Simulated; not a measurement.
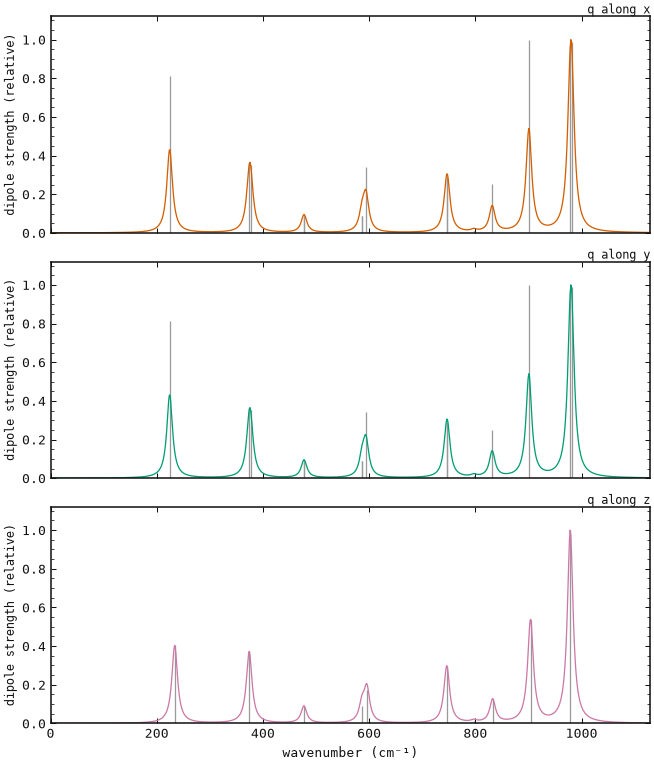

The picture above shows the polar optical modes, transverse and longitudinal, for each direction of approach to the zone centre for B₆As, space group R-3m (No. 166). Lines are broadened by Lorentzians of 13 cm⁻¹ full width; each panel is scaled to its strongest line.

The given structure:
```
CELL_PARAMETERS angstrom
3.06138 1.76749 3.94786
-3.06138 1.76749 3.94786
0.00000 -3.53497 3.94786
ATOMIC_POSITIONS crystal
B 0.01568 0.01568 0.32466
B 0.01568 0.32466 0.01568
B 0.82180 0.27259 0.82180
B 0.82180 0.82180 0.27259
B 0.27259 0.82180 0.82180
B 0.72741 0.17820 0.17820
B 0.17820 0.72741 0.17820
B 0.17820 0.17820 0.72741
B 0.98432 0.67534 0.98432
B 0.98432 0.98432 0.67534
B 0.67534 0.98432 0.98432
B 0.32466 0.01568 0.01568
As 0.60080 0.60080 0.60080
As 0.39920 0.39920 0.39920
```

How it was computed, with an electronic-structure code: optical phonons of an insulator on the approach to the zone centre along x, y and z with the field of polar modes, imaginary frequencies are negative; plane waves with PAW datasets. Level: PBEsol, no spin polarisation.

| setting | value |
| --- | --- |
| wave cutoff | 420 eV |
| k mesh | 6×6×6 |
| occupations | fixed |
| pressure | 0 GPa |

Where do the polar lines stronger than 2 % of the strongest lie for each direction?

Along x the polar lines lie at 224.3, 374.0, 376.7, 477.1, 477.6, 586.5, 586.9, 594.0, 746.1, 747.2, 831.6, 900.7, 978.6, 981.4 cm⁻¹; along y the polar lines lie at 224.3, 374.0, 376.7, 477.1, 477.6, 586.5, 586.9, 594.0, 746.1, 747.2, 831.6, 900.7, 978.6, 981.4 cm⁻¹; along z the polar lines lie at 233.8, 374.0, 477.1, 586.5, 595.6, 746.1, 832.4, 903.8, 978.6 cm⁻¹.

Time and hardware: the PBEsol phonon run behind this took 4.2 min of wall time on 4 threads of Arm Neoverse V2, with a peak memory of 2.8 GiB. The command was `dft run input.yaml --threads 4 --pin off --max-ram 12288MiB --backend cpu --events-out ev --progress --plain --runs-dir out`. The host was shared with other jobs. The program was a development build.
